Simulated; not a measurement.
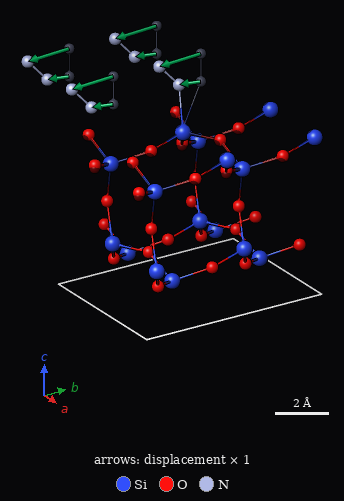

A constrained relaxation of a slab of composition Si4N2O7 (cut from the I-42d phase). The starting structure is drawn faded, the final one solid; green arrows show the displacements, at their true length.

Style: ball-and-stick. Shown: the 2 × 2 repeat of the cell, outlined in the plane, without the vacuum, slightly off an axis.

Case: N2 put at a bridge O-O site. The slab is the (1 0 1) face of SiO2 with N2 on it. 5 atoms are held fixed.

Theory: DFT PBE, scalar-relativistic, plane waves, PAW.

Input
```yaml
crystal:
  lattice:
    - [5.0267385392, 0.0, 0.0]
    - [-2.5133692696, 4.4641492588, 0.0]
    - [0.0, 0.0, 25.2929273626]
  atoms:
    - { symbol: Si, position: [0.3169824282, 0.6339648563, 0.336062326] }
    - { symbol: O, position: [0.452439279, 0.404878558, 0.3414806985] }
    - { symbol: O, position: [0.5736164919, 0.9632104634, 0.3565934701] }
    - { symbol: O, position: [0.0107711844, 0.5215423687, 0.3717062416] }
    - { symbol: Si, position: [0.6462280352, 0.2924560704, 0.3771246141] }
    - { symbol: O, position: [0.5471045366, 0.2803116037, 0.4386345255] }
    - { symbol: Si, position: [0.6304941966, 0.273493211, 0.5007956328] }
    - { symbol: O, position: [0.7521905665, 0.0335973305, 0.5081864831] }
    - { symbol: O, position: [0.89862651, 0.6033780374, 0.5197612372] }
    - { symbol: O, position: [0.3227087489, 0.1744808926, 0.535677363] }
    - { symbol: Si, position: [0.9598012303, 0.9285448178, 0.5433060632] }
    - { symbol: "N", position: [0.0374496577, 0.1040391116, 0.6176351424] }
    - { symbol: "N", position: [0.0374496577, 0.1040391116, 0.661125561] }
basis:
  ecutwfc: 420
kpoints:
  mp_grid: { grid: [6, 6, 1] }
hamiltonian:
  xc: pbe
scf:
  occupations: { method: gaussian, width: 0.05 }
output:
  forces: true
  eigenvalues: true
  write_density: true
  write_potential: true
  elf: true
  volumetric_format: npy
relax:
  adjacent_minimum: "off"
  f_tol: 0.03
  max_steps: 70
  constraints: [{ sites: [0, 1, 2, 3, 4] }]
efield:
  axis: 3
  dipole_correction: true
  ramp_width: 0.04
```

Command:
```bash
dft run input.yaml --threads 2 --pin off --max-ram 5120MiB --backend cpu --events-out ev --progress --plain --runs-dir out
```

What happened in the run?

After 13 accepted moves (15 points after the start) the energy has fallen by 0.618 eV per cell of the calculation. Largest force component: 4.3 eV/Å at the start, 0.028 eV/Å at the end. The line search rejected the trial step at point 10 of the run, counted from 0. 1 step only repeated the SCF at the same geometry. The forces were under the threshold at step 11, but the run went on from there. The atom that moves furthest is N13 (1.68 Å at 75° to the normal (−c side)). Largest moves by element: N 1.68 Å, O 0.12 Å, Si 0.06 Å. The cell doesn't change. Some distances before and after: Si11–N12 2.037 → 1.837 Å, N12–N13 1.100 → 1.165 Å, O8–Si11 1.649 → 1.611 Å, O9–Si11 1.650 → 1.621 Å. Among the angles between lasting bonds that change: Si11–N12–N13 157.3° → 131.4°, O9–Si11–N12 132.8° → 111.0°, O10–Si11–N12 82.5° → 103.6°. Cost: 11 min on 2 threads of Arm Neoverse V2, with other jobs on the host, peak memory 0.93 GiB.

Limits of the set-up: the periodic images lie only 5.0 Å apart, so the values are limited by the cell's size.
